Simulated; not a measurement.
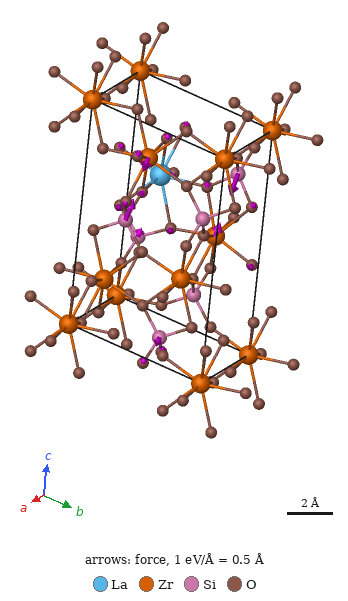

Starting geometry of a defect cell of composition LaZr$_{5}$Si$_{6}$O$_{24}$ (cell charge −1) with the computed forces as purple arrows. The picture is a ball-and-stick view of the cell of the calculation, seen slightly off an axis.

Method: DFT PBE, scalar-relativistic, plane waves, PAW. Settings: plane-wave cutoff 420 eV; k-point mesh 2 × 2 × 2; occupations gaussian; smearing width 0.02 eV; no spin polarisation; atoms relaxed in a fixed cell; force threshold 0.03 eV/Å; at most 40 steps.

### What follows when this structure is relaxed?

It isn't relaxed: the largest force vector, on Si atoms, is 2.19 eV/Å. The final displacements follow the starting forces only in part (cosine between the two patterns 0.78). The largest moves, 0.048 Å, are those of Zr atoms. By element the largest moves are Zr 0.048 Å, O 0.029 Å, Si 0.026 Å. La stays in place. The lattice vectors keep their values. Among the contacts that change: O–Zr 2.258 → 2.307 Å, La–O 2.463 → 2.491 Å, O–Si 1.619 → 1.600 Å, O–Zr 2.252 → 2.236 Å. Among the angles between lasting bonds that change: Zr–O–Si 156.9° → 160.3°, O–Si–O 88.4° → 91.5°, O–Si–O 104.7° → 107.5°. The energy falls by 0.195 eV per cell of the calculation in 4 accepted moves (7 points after the start). The largest force component goes from 2.2 to 0.029 eV/Å. The line search rejected the trial steps at points 4, 6 of the run, counted from 0. 1 step only repeated the SCF at the same geometry. The run took 23 s on 8 threads of Arm Neoverse V1 (shared host), peak memory 1.5 GiB.

Limits of the set-up: the periodic images lie only 6.7 Å apart, so the values are limited by the cell's size; the cell is charged, on a uniform background, and energies carry no finite-size correction.
